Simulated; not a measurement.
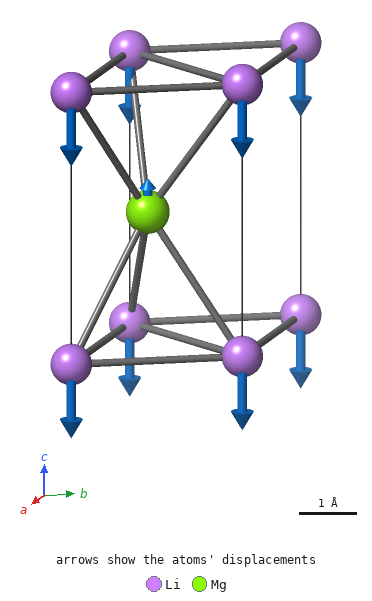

Phonons of crystalline LiMg, space group P-6m2 (No. 187), at the zone centre. The optical levels lie at 153 (×2), 320 cm⁻¹. One mode is drawn. The blue arrows give the relative displacements of the atoms. Style: ball-and-stick. Shown: the cell of the calculation, slightly off an axis.

Method: DFT LDA, scalar-relativistic, plane waves, PAW. Settings: plane-wave cutoff 420 eV; k-point mesh 18 × 18 × 8; occupations fermi dirac; smearing width 0.15 eV; no spin polarisation.

The frequencies depend somewhat on the k-mesh and the smearing.

> To which level does it belong?

The level at 320 cm⁻¹. This is the A₂″ mode, the highest optical level, infrared-active by symmetry. The Li sublattice moves against the Mg sublattice, along c; the kinetic energy is shared as Li 78 %, Mg 22 %. In this calculation the crystal has no gap, so free carriers would screen its infrared response.

Cost: the LDA phonon run behind this took 15 min (wall time) on 2 threads of Intel Xeon at 2.5 GHz (Skylake/Cascade Lake), with a peak memory of 1 GiB. The host was shared, and the program was a development build.
